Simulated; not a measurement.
# HfMo₂: what the electrons do

Space group Fd-3m.

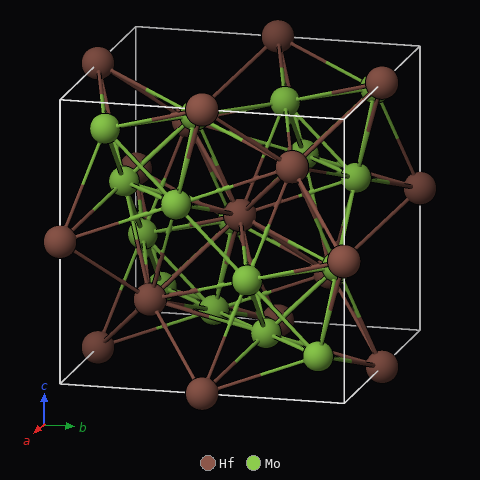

The conventional cell.

```yaml
crystal:
  lattice:
    - [7.55500, 0.00000, 0.00000]
    - [0.00000, 7.55500, 0.00000]
    - [0.00000, 0.00000, 7.55500]
  atoms:
    - { symbol: Hf, position: [0.50000, 0.00000, 0.00000] }
    - { symbol: Hf, position: [0.00000, 0.50000, 0.00000] }
    - { symbol: Hf, position: [0.00000, 0.00000, 0.50000] }
    - { symbol: Hf, position: [0.50000, 0.50000, 0.50000] }
    - { symbol: Hf, position: [0.75000, 0.25000, 0.25000] }
    - { symbol: Hf, position: [0.25000, 0.75000, 0.25000] }
    - { symbol: Hf, position: [0.25000, 0.25000, 0.75000] }
    - { symbol: Hf, position: [0.75000, 0.75000, 0.75000] }
    - { symbol: Mo, position: [0.12500, 0.12500, 0.12500] }
    - { symbol: Mo, position: [0.62500, 0.62500, 0.12500] }
    - { symbol: Mo, position: [0.62500, 0.12500, 0.62500] }
    - { symbol: Mo, position: [0.12500, 0.62500, 0.62500] }
    - { symbol: Mo, position: [0.12500, 0.37500, 0.37500] }
    - { symbol: Mo, position: [0.62500, 0.87500, 0.37500] }
    - { symbol: Mo, position: [0.62500, 0.37500, 0.87500] }
    - { symbol: Mo, position: [0.12500, 0.87500, 0.87500] }
    - { symbol: Mo, position: [0.37500, 0.37500, 0.12500] }
    - { symbol: Mo, position: [0.87500, 0.87500, 0.12500] }
    - { symbol: Mo, position: [0.87500, 0.37500, 0.62500] }
    - { symbol: Mo, position: [0.37500, 0.87500, 0.62500] }
    - { symbol: Mo, position: [0.37500, 0.12500, 0.37500] }
    - { symbol: Mo, position: [0.87500, 0.62500, 0.37500] }
    - { symbol: Mo, position: [0.87500, 0.12500, 0.87500] }
    - { symbol: Mo, position: [0.37500, 0.62500, 0.87500] }
```

These are results of DFT PBE, scalar-relativistic, plane waves, PAW, not measurements.

Core electrons are frozen (PAW), so the maps are meaningful between the atoms, not at the nuclei.

### 1. Bonding charge

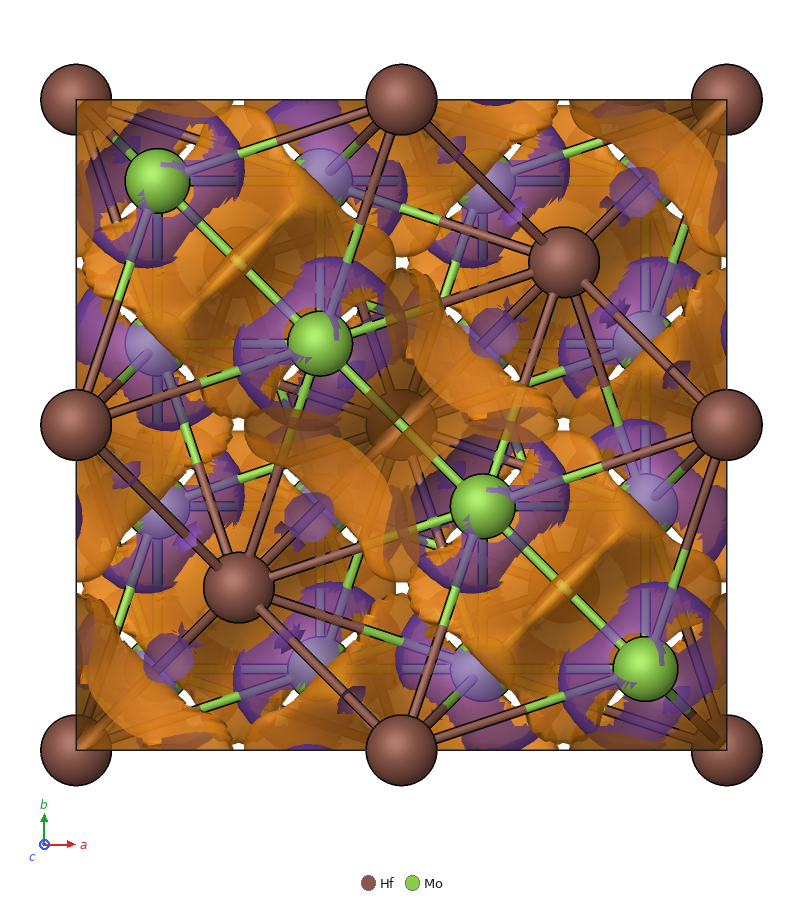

Density of the crystal less the sum of free-atom densities: orange surfaces at +0.06 and purple ones at −0.06 e/Å³, in the conventional cell seen along the c axis (the regions close to the nuclei are left out). Cores are masked to 1.0 Å (Hf) and 1.0 Å (Mo).

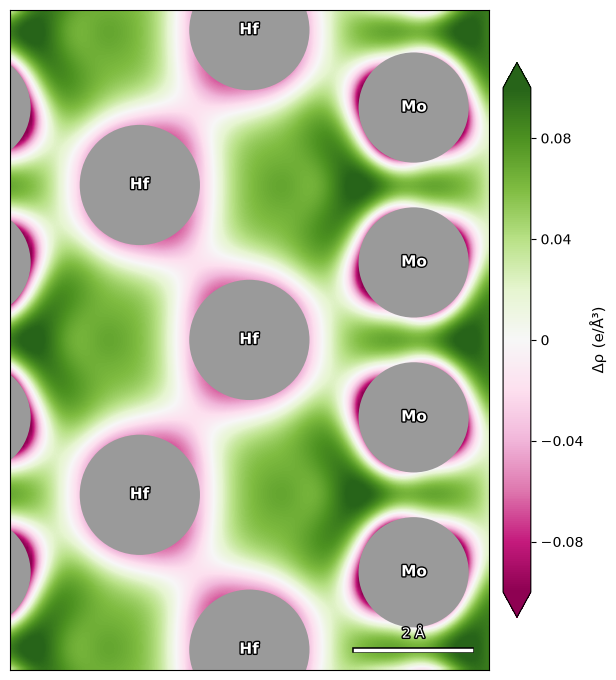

The same field as a map on the (110) plane of the conventional cell, with grey discs over the atomic cores.

**Where does charge go when the atoms form this crystal?**

Mo–Mo (2.67 Å): Δρ is +0.06 e/Å³ at the midpoint.
- Hf–Mo (3.13 Å): Δρ is +0.02 e/Å³ at the midpoint.
- Hf–Hf (3.27 Å): Δρ is −0.017 e/Å³ at the midpoint.
- Over the whole cell, outside the masked cores, the largest gain, 0.1 e/Å³, lies 1.6 Å from a molybdenum nucleus, and the largest loss lies at the edge of the masked core of Mo.
- The rearranged charge, half the integral of |Δρ|, is about 0.39 e an atom.

### 2. States by energy

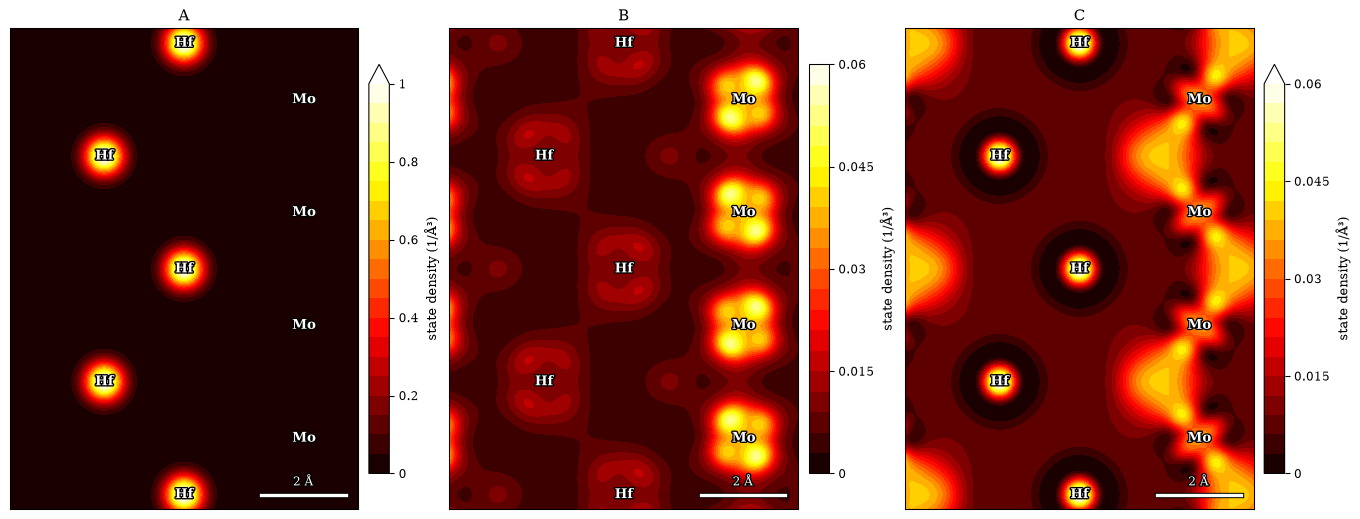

HfMo₂: densities of the states in three energy windows, on the (110) plane of the conventional cell.

**The windows, about the Fermi level, are −11.59 to −11.49 eV, −6.9 to −4.6 eV and 0.0 to +1.2 eV. Which panel shows which?**

Panel A: −11.59 to −11.49 eV, a separate group of bands, mainly Hf 4f (over 95 %).
Panel B: 0.0 to +1.2 eV, the empty states just over the Fermi level, mainly Mo 4d (65 %) and Hf 5d (30 %).
Panel C: −6.9 to −4.6 eV, the lower third of the occupied valence band, mainly Mo 5s (35 %), Mo 4d (35 %) and Hf 6s (25 %).
The characters are Löwdin shares on a minimal set of atomic orbitals.

### 3. Moving an atom

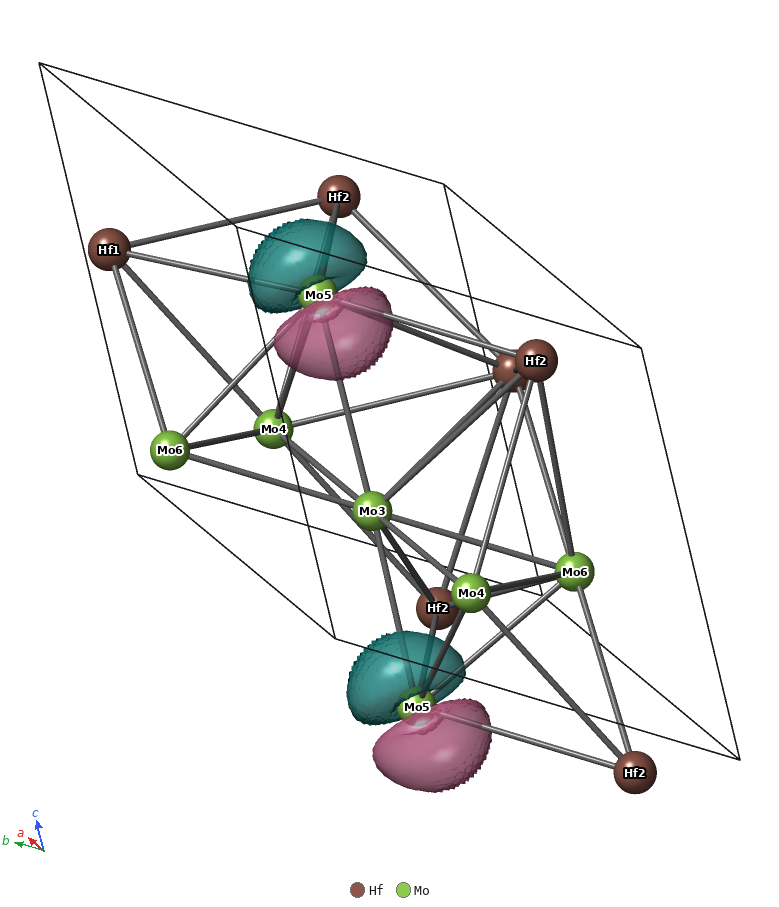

HfMo₂: one atom of the 6-atom cell (and its periodic copies) was moved a little. Density after less density before, teal at +0.4 and pink at −0.4 e/Å³, seen at an oblique angle; cell a = 5.34 Å, b = 5.34 Å, c = 5.34 Å, α = 60.00°, β = 60.00°, γ = 60.00°. The lobes lie largely inside the PAW sphere, where the density is a smoothed one.

**Which atom moved, and which way?**

Mo5 moved towards the teal lobe, up and to the left in the picture. In the run the shift was 0.15 Å roughly along [1 0 2] in the axes of the cell drawn.

**How much does the computed force on the atom change?**

The force on it changes by 2.31 eV/Å along the move, against it: a stiffness of about 15 eV/Å² for this sublattice shift.

Run times: 28 s (base cell), 11 s (state densities) and 120 s (moved atom), on 2 threads of Intel(R) Xeon(R) Processor @ 2.70GHz, on a shared host.
